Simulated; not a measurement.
**Geometry relaxation of NiSi (part 1 of 3)**

- system: NiSi (slab, 24 atoms in the cell)
- method: DFT PBE, scalar-relativistic, plane waves, PAW, no spin polarisation

The structure derives from a Materials Project entry. It belongs to a series of runs on one base structure; here: (1 0 1) slab, atoms relaxed.

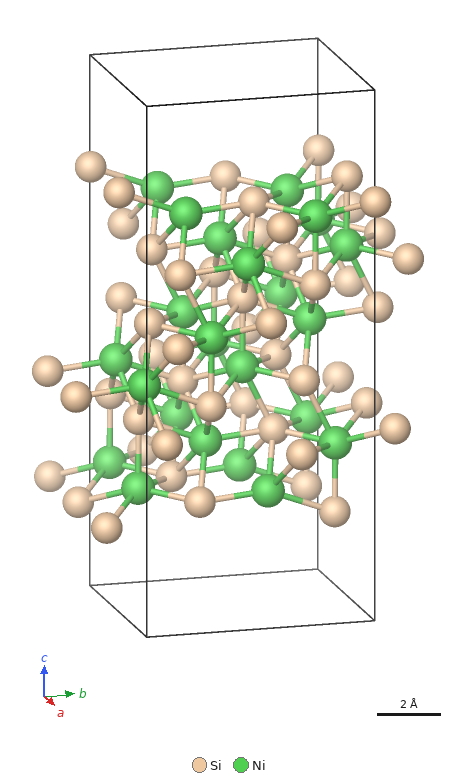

*The structure as given in the input (ball-and-stick view of the 2 × 1 repeat of the cell, with the vacuum cut short, seen slightly off an axis; bonded neighbours outside the cell are drawn too).*

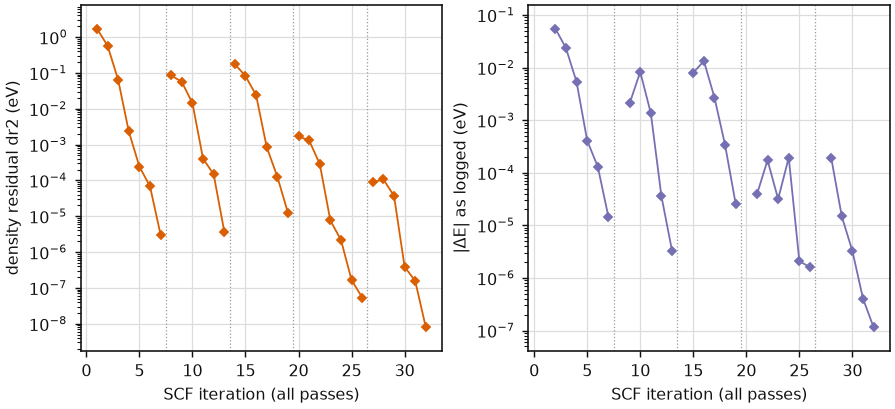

*Convergence of the self-consistent field: density residual dr2 and size of the energy change against the SCF iteration. The dotted lines part the SCF passes of the relaxation: geometry steps, rejected trials and re-solves on a re-selected basis.*

The 5 passes take 6 to 7 iterations each, 32 in all.

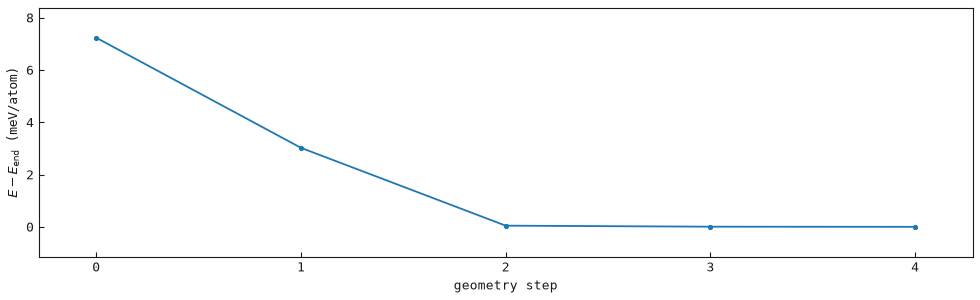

*Progress of the relaxation, step by step (the first geometry is step 0 here and step 1 in the log).*

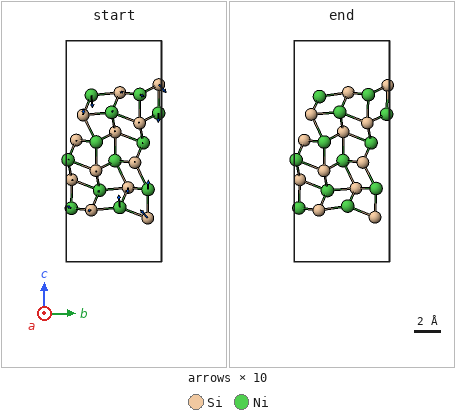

*Before (left) and after (right) the relaxation, at one scale (ball-and-stick view of the cell of the calculation, with the vacuum cut short, along the a axis). The blue arrows give the displacements, magnified 10 times.*

The largest moves, 0.11 Å, are those of Ni4 and Ni21. By element the largest moves are Ni 0.11 Å, Si 0.09 Å. The cell stays as it was. Distances before and after: Ni4–Si7 2.407 → 2.306 Å, Ni6–Si10 2.390 → 2.335 Å, Ni14–Si18 2.390 → 2.441 Å, Ni21–Si23 2.287 → 2.325 Å. Among the angles that change: Ni19–Si18–Ni21 130.7° → 136.4°, Si17–Ni19–Si18 157.0° → 162.4°, Si7–Ni4–Si7 89.0° → 94.1°. Over 4 geometry steps the energy falls by 7.2 meV per atom. Largest force component: 0.73 eV/Å at the start, 0.002 eV/Å at the end. (Atoms are counted from 1 in the order of the input.)

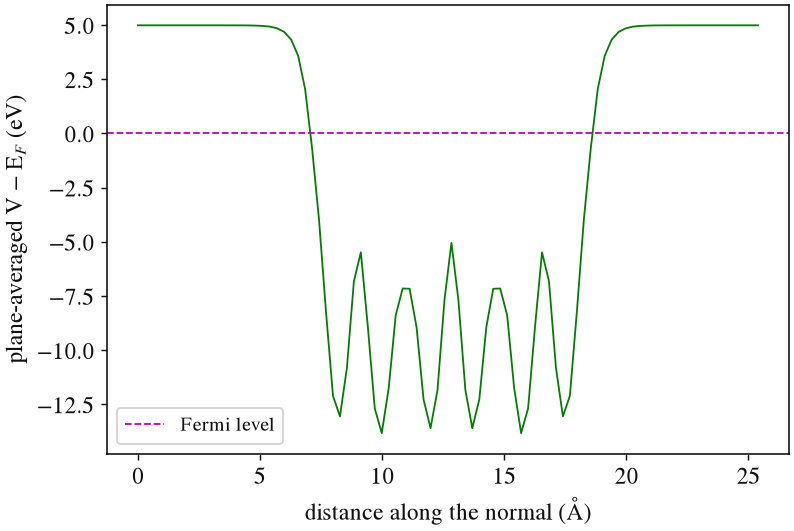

*Plane average of the electrostatic potential energy of an electron across the cell, from the Fermi level.*

The vacuum level lies 4.99 eV above the Fermi level.

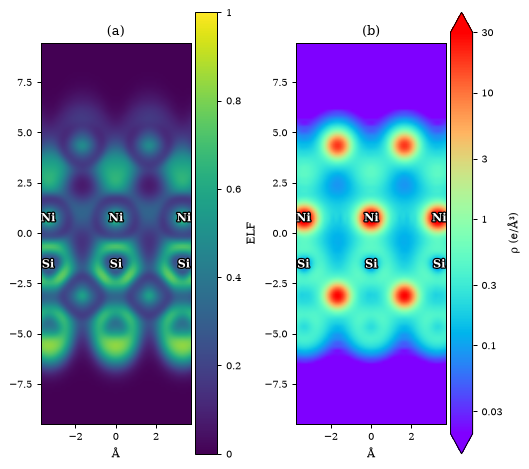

*(a) electron localisation function; (b) valence charge density (pseudo) on the (010) plane of the calculation cell, a cut from vacuum to vacuum.*

Atoms in the plane: Si and Ni. Si–Ni (2.30 Å): ρ at the midpoint is about 0.49 e/Å³; the ELF is about 0.50 at the midpoint. The density dies away to nearly zero in the vacuum. The strong features right at Ni lie inside the PAW spheres (semicore, d or f shells) and say nothing about bonding. The fields are those of the smooth PAW valence density.

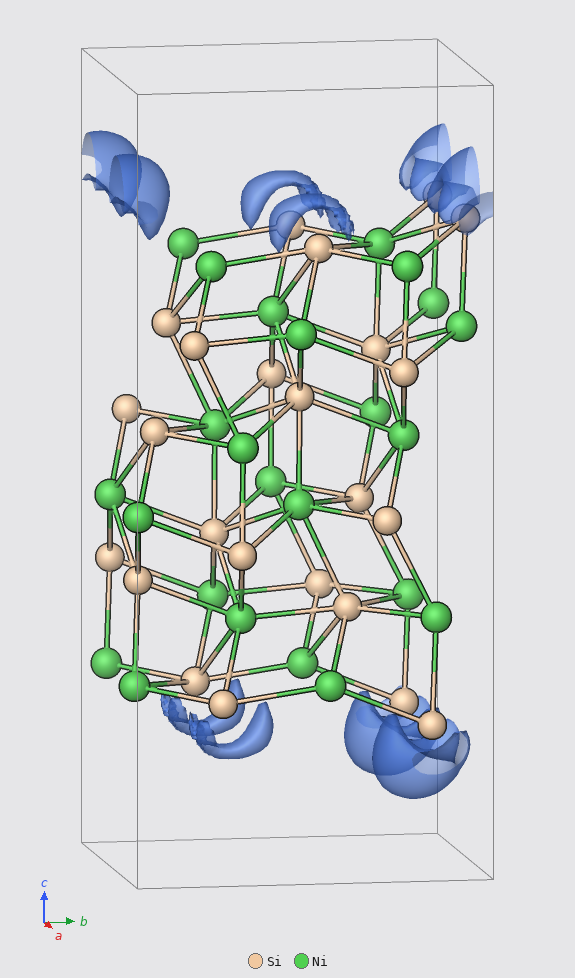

*Isosurface of the electron localisation function at 0.8 (blue), seen slightly off an axis. Core shells and regions of very low density are left out. Sticks mark near contacts.*

Counts are for one cell; the picture repeats the cell along the surface.  Values along some short contacts: Si–Ni (2.26 Å): the ELF is about 0.50 at the midpoint. Si–Ni (2.30 Å): the ELF is about 0.45 at the midpoint.

The input that produced these results follows, with the program's output.

### Input
```yaml
crystal:
  lattice:
    - [3.3757621829, 0.0, 0.0]
    - [0.0, 7.6245701446, 0.0]
    - [0.0, 0.0, 25.6756543382]
  atoms:
    - { symbol: Si, position: [0.75, 0.8558614007, 0.2921055059] }
    - { symbol: Si, position: [0.75, 0.2645189474, 0.3169901768] }
    - { symbol: Ni, position: [0.25, 0.0555258592, 0.3229714861] }
    - { symbol: Ni, position: [0.75, 0.5631094652, 0.3254262189] }
    - { symbol: Ni, position: [0.25, 0.3509069927, 0.3787163557] }
    - { symbol: Ni, position: [0.75, 0.8584905988, 0.3811710885] }
    - { symbol: Si, position: [0.25, 0.6494975106, 0.3871523978] }
    - { symbol: Si, position: [0.25, 0.0581550573, 0.4120370687] }
    - { symbol: Si, position: [0.75, 0.3128696297, 0.4400342186] }
    - { symbol: Si, position: [0.75, 0.7215271764, 0.4649188895] }
    - { symbol: Ni, position: [0.25, 0.5125340882, 0.4709001988] }
    - { symbol: Ni, position: [0.75, 0.0201176942, 0.4733549316] }
    - { symbol: Ni, position: [0.25, 0.8079152217, 0.5266450684] }
    - { symbol: Ni, position: [0.75, 0.3154988278, 0.5290998012] }
    - { symbol: Si, position: [0.25, 0.1065057396, 0.5350811105] }
    - { symbol: Si, position: [0.25, 0.5151632862, 0.5599657814] }
    - { symbol: Si, position: [0.75, 0.7698778587, 0.5879629313] }
    - { symbol: Si, position: [0.75, 0.1785354054, 0.6128476022] }
    - { symbol: Ni, position: [0.25, 0.9695423171, 0.6188289115] }
    - { symbol: Ni, position: [0.75, 0.4771259232, 0.6212836443] }
    - { symbol: Ni, position: [0.25, 0.2649234507, 0.6745737811] }
    - { symbol: Ni, position: [0.75, 0.7725070568, 0.6770285139] }
    - { symbol: Si, position: [0.25, 0.5635139686, 0.6830098232] }
    - { symbol: Si, position: [0.25, 0.9721715152, 0.7078944941] }
basis:
  ecutwfc: 420
kpoints:
  mp_grid: { grid: [10, 5, 1] }
hamiltonian:
  xc: pbe
scf:
  occupations: { method: gaussian, width: 0.1 }
output:
  forces: true
  eigenvalues: true
  write_density: true
  write_potential: true
  elf: true
  volumetric_format: npy
relax:
  adjacent_minimum: "off"
  f_tol: 0.02
  max_steps: 60
efield:
  axis: 3
  dipole_correction: true
  ramp_width: 0.04
```

Run as:
```bash
dft run input.yaml --threads 4 --pin off --max-ram 8192MiB --backend cpu --events-out ev --progress --plain --runs-dir out
```

### Output
```
Engine: dft, aarch64-unknown-linux-gnu
Pseudopotentials: kind: paw
Pseudopotential: Si, paw, valence charge 4, recommended cutoff 420 eV (normal), Si.paw
Pseudopotential: Ni, paw, valence charge 18, recommended cutoff 420 eV (normal), Ni.paw
Functional definition: PBE
  parameter kappa = 0.804
  parameter beta = 0.06672455060314922
  exchange = pbe_x(kappa = kappa, mu = beta*pi^2/3)
  correlation = pbe_c(beta = beta)
Crystal: 24 atoms, lattice volume = 660.859 Å³
Basis set: ecut = 420 eV, 12899 PW (Γ), exchange–correlation on 48×108×360 points (8 copies of the dense FFT grid, shifted against one another)
Bands: 159, of which v1, the nominal top of the filled ones, is band 132 counted from 1 (131 counted from 0)
Symmetry: 2 space group operations
k-points: 18 of 50 (time reversal used)
Non-local potential: Si, projectors of the file, l = 0: 2, l = 1: 2, l = 2: 2
Non-local potential: Ni, projectors of the file, l = 0: 3, l = 1: 2, l = 2: 3, l = 3: 1
PAW form: soft (Blöchl's): semilocal exchange-correlation on the pseudo side does not see the compensation charge
PAW one-centre angular grid: Si, 110 points (default); XC on 64 Gauss nodes
PAW one-centre angular grid: Ni, 590 points (default); XC on 64 Gauss nodes
Initial density: superposition of atomic densities (neutral atoms: chi_scale 0, normalization atom), corrected by the library's trained network
Initial wavefunctions: pseudopotential atomic-orbital guess
Functional: x = pbe(κ = 0.804, μ = 0.2195149727645171), c = pbe(β = 0.06672455060314922)
SCF iter   1: F=—  HF=-77712.585334 eV  |F-HF|=—  |Δ(HF+E_count)|=         —  Δρ=7.51e-3  dr2=1.72e0  ethr=1.77e-3  p=0.000 e·Å  D=1.43e-11 V/Å  ΔV_dip=-0.00 eV  dr2_dipole=7.55e-8  V_vac-E_F(+/−)=4.79/4.79 eV  ⟨swp⟩=7.8  Hψ=13310  notcnv=0  defer=70
efield: sawtooth ramp at fractional position 0.9800 (placed from the atoms, in the widest stretch of the axis that holds none; the zero of the levels goes with the place), width 0.0400; the density the first Hamiltonian is built on has a dipole p = 0.000 e·Å; the dipole correction subtracts the counter field D = 1.43e-11 V/Å, which shifts the + side's vacuum level by -0.00 eV against the − side's; the planar-averaged density in the ramp window peaks in size at 6.1e-6 e/Å³
preconditioner: auto → LDOS  [metal: Δε(μ)=0.021 eV  Ē_g=6.336 eV  σ=0.100 eV  W_gap=0.12  n_scr=136 (ndim 8)  ℏωp=18.7 eV  f_vac=0.491  D(μ)=7.14/eV (n_scr^D=28)  β→1.0]
SCF iter   2: F=—  HF=-77712.530382 eV  |F-HF|=—  |Δ(HF+E_count)|=   5.50e-2  Δρ=5.60e-3  dr2=5.72e-1  ethr=6.51e-4  p=0.000 e·Å  D=1.93e-5 V/Å  ΔV_dip=-0.00 eV  dr2_dipole=1.99e-8  V_vac-E_F(+/−)=5.14/5.14 eV  ⟨swp⟩=2.0  Hψ=3437  notcnv=0  defer=327
SCF iter   3: F=—  HF=-77712.506985 eV  |F-HF|=—  |Δ(HF+E_count)|=   2.34e-2  Δρ=3.76e-3  dr2=6.36e-2  ethr=2.17e-4  p=-0.000 e·Å  D=-2.86e-5 V/Å  ΔV_dip=0.00 eV  dr2_dipole=3.36e-8  V_vac-E_F(+/−)=4.98/4.98 eV  ⟨swp⟩=2.0  Hψ=3746  notcnv=0  defer=327
SCF iter   4: F=—  HF=-77712.501671 eV  |F-HF|=—  |Δ(HF+E_count)|=   5.31e-3  Δρ=7.34e-4  dr2=2.32e-3  ethr=2.41e-5  p=-0.000 e·Å  D=-2.59e-6 V/Å  ΔV_dip=0.00 eV  dr2_dipole=1.91e-8  V_vac-E_F(+/−)=5.00/5.00 eV  ⟨swp⟩=2.3  Hψ=3906  notcnv=0  defer=327
SCF iter   5: F=—  HF=-77712.502079 eV  |F-HF|=—  |Δ(HF+E_count)|=   4.09e-4  Δρ=2.20e-4  dr2=2.43e-4  ethr=8.79e-7  p=-0.000 e·Å  D=-1.85e-6 V/Å  ΔV_dip=0.00 eV  dr2_dipole=3.84e-10  V_vac-E_F(+/−)=5.00/5.00 eV  ⟨swp⟩=2.9  Hψ=4727  notcnv=0  defer=281
SCF iter   6: F=—  HF=-77712.502209 eV  |F-HF|=—  |Δ(HF+E_count)|=   1.30e-4  Δρ=1.25e-4  dr2=6.81e-5  ethr=9.20e-8  p=0.000 e·Å  D=9.42e-7 V/Å  ΔV_dip=-0.00 eV  dr2_dipole=3.85e-9  V_vac-E_F(+/−)=5.01/5.01 eV  ⟨swp⟩=2.0  Hψ=3960  notcnv=0  defer=281
SCF iter   7: F=-77712.502227 eV  HF=-77712.502223 eV  |F-HF|=3.52e-6  |Δ(HF+E_count)|=   1.46e-5  Δρ=2.45e-5  dr2=3.02e-6  ethr=3.79e-9  p=-0.000 e·Å  D=-4.69e-7 V/Å  ΔV_dip=0.00 eV  dr2_dipole=8.17e-10  V_vac-E_F(+/−)=5.01/5.01 eV  ⟨swp⟩=23.3  Hψ=33840  notcnv=0
SCF 1 converged in 7 iterations: F = -77712.502227 eV  dr2 = 3.02e-6
  greatest PAW one-centre occupation: 1.001 electrons in one spin orbital (limit 2), on the Ni atom at site 3 (counted from 0), in its partial waves of l = 1
relax step   1: F+E_penalty+E_count = -77712.50222694 eV  Δ(F+E_penalty+E_count) = +0.000e0 eV  max|allowed force component| = 7.327e-1 eV/Å  Δτ_max = 0.0000 Å  (7 SCF iters, dr2 threshold 1.00e-5 eV, accepted)
Initial density: handed on by an earlier stage of this run
Initial wavefunctions: those handed on with the density
iter 1 solved again at ethr=3.54e-5 eV; its pass at ethr=3.10e-3 eV (dr2=9.35e-2 eV) is discarded
SCF iter   1: F=—  HF=-77712.610783 eV  |F-HF|=—  |Δ(HF+E_count)|=         —  Δρ=2.93e-3  dr2=8.54e-2  ethr=3.54e-5  p=-0.000 e·Å  D=-4.69e-7 V/Å  ΔV_dip=0.00 eV  dr2_dipole=2.43e-10  V_vac-E_F(+/−)=5.01/5.01 eV  ⟨swp⟩=2.0  Hψ=8418  notcnv=0  defer=326
efield: sawtooth ramp at fractional position 0.9800 (handed on by an earlier solve), width 0.0400; the density the first Hamiltonian is built on has a dipole p = -0.000 e·Å; the dipole correction subtracts the counter field D = -4.69e-7 V/Å, which shifts the + side's vacuum level by +0.00 eV against the − side's; the planar-averaged density in the ramp window peaks in size at 3.5e-7 e/Å³
preconditioner: auto → LDOS  [metal: Δε(μ)=0.042 eV  Ē_g=6.396 eV  σ=0.100 eV  W_gap=0.24  n_scr=136 (ndim 8)  ℏωp=18.7 eV  f_vac=0.492  D(μ)=7.34/eV (n_scr^D=28)  β→1.0]
SCF iter   2: F=—  HF=-77712.612859 eV  |F-HF|=—  |Δ(HF+E_count)|=   2.08e-3  Δρ=2.60e-3  dr2=5.57e-2  ethr=3.24e-5  p=-0.000 e·Å  D=-6.04e-6 V/Å  ΔV_dip=0.00 eV  dr2_dipole=2.40e-7  V_vac-E_F(+/−)=4.98/4.98 eV  ⟨swp⟩=2.0  Hψ=4266  notcnv=0  defer=326
SCF iter   3: F=—  HF=-77712.604574 eV  |F-HF|=—  |Δ(HF+E_count)|=   8.28e-3  Δρ=1.82e-3  dr2=1.43e-2  ethr=2.11e-5  p=0.000 e·Å  D=3.06e-6 V/Å  ΔV_dip=-0.00 eV  dr2_dipole=4.57e-11  V_vac-E_F(+/−)=5.00/5.00 eV  ⟨swp⟩=2.0  Hψ=4202  notcnv=0  defer=326
SCF iter   4: F=—  HF=-77712.603223 eV  |F-HF|=—  |Δ(HF+E_count)|=   1.35e-3  Δρ=2.84e-4  dr2=4.03e-4  ethr=5.42e-6  p=0.000 e·Å  D=2.51e-6 V/Å  ΔV_dip=-0.00 eV  dr2_dipole=6.10e-9  V_vac-E_F(+/−)=5.00/5.00 eV  ⟨swp⟩=2.0  Hψ=3728  notcnv=0  defer=327
SCF iter   5: F=—  HF=-77712.603259 eV  |F-HF|=—  |Δ(HF+E_count)|=   3.55e-5  Δρ=1.89e-4  dr2=1.48e-4  ethr=1.53e-7  p=0.000 e·Å  D=1.54e-7 V/Å  ΔV_dip=-0.00 eV  dr2_dipole=2.42e-9  V_vac-E_F(+/−)=5.00/5.00 eV  ⟨swp⟩=3.5  Hψ=5927  notcnv=0  defer=327
SCF iter   6: F=-77712.603287 eV  HF=-77712.603262 eV  |F-HF|=2.47e-5  |Δ(HF+E_count)|=   3.29e-6  Δρ=3.16e-5  dr2=3.73e-6  ethr=1.27e-8  p=0.000 e·Å  D=2.80e-7 V/Å  ΔV_dip=-0.00 eV  dr2_dipole=8.01e-10  V_vac-E_F(+/−)=5.00/5.00 eV  ⟨swp⟩=22.5  Hψ=33291  notcnv=0
SCF 2 converged in 6 iterations: F = -77712.603287 eV  dr2 = 3.73e-6
relax step   2: F+E_penalty+E_count = -77712.60328659 eV  Δ(F+E_penalty+E_count) = -1.011e-1 eV  max|allowed force component| = 5.095e-1 eV/Å  Δτ_max = 0.0480 Å  (6 SCF iters, dr2 threshold 3.36e-5 eV, accepted)
```

Time and hardware: the PBE relaxation behind this (24 atoms in its input) took 8.1 min of wall time on 4 threads of Arm Neoverse V2, with a peak memory of 2.9 GiB. The host was shared with other jobs. The program was a development build.
